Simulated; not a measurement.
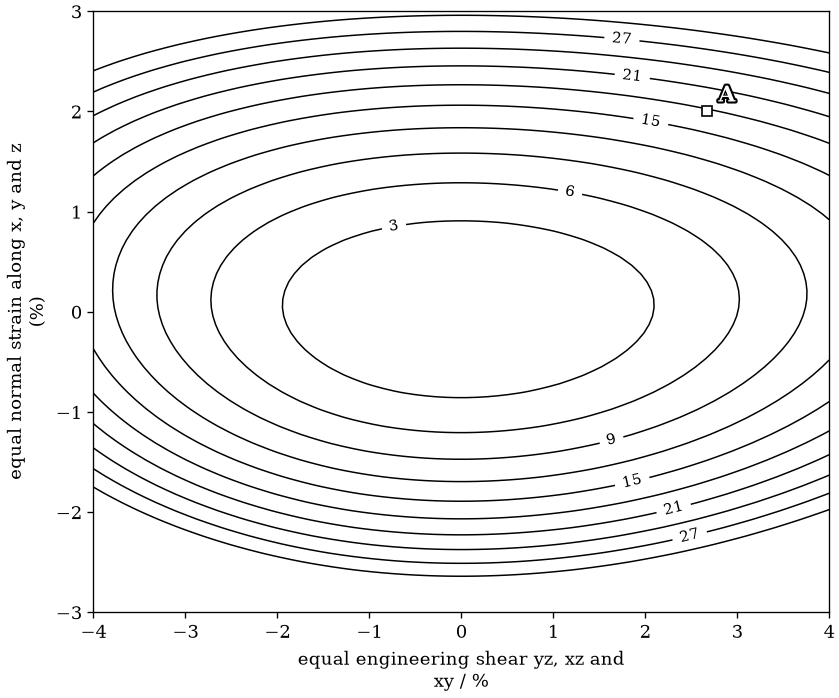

Cu2O (Pn-3m, No. 224; 6 atoms in the cell). 
- The energy is mapped over two homogeneous strains (x, y and z along the cube axes).
- First axis: equal engineering shear yz, xz and xy. Second axis: equal normal strain along x, y and z.
- Nothing is relaxed (fractional coordinates fixed).
- Grid: 7 × 7 points.
- Points are written as (first, second).
- Energies are in meV/atom, from the lowest grid point.
- Method: DFT PBE+U, scalar-relativistic, plane waves, PAW. Settings: cutoff 520 eV, k-mesh 6×6×6, gaussian smearing 0.05 eV, U_eff Cu 4 eV, no spin polarisation.

Drawn: contour lines labelled in meV/atom (none above 30), the point A. Between grid points the surface is interpolated.

Question: Which way does the force act at A, and how strong is it?

Answer: A, at (2.67 %, 2 %), is not a stationary point. The computed force is 2.5 meV/atom for each 1 % towards smaller values of the first coordinate and 13 meV/atom for each 1 % towards smaller values of the second coordinate.

PAW datasets: the set soft_1.

Timing: the run behind this (6 atoms in its input) took 13 min of wall time on 2 threads of Arm Neoverse N1. The command was `dft run input.yaml --threads 2 --pin off --max-ram 4096MiB --backend cpu --events-out ev --progress --plain --runs-dir out`. The host was shared, and the program was a development build.
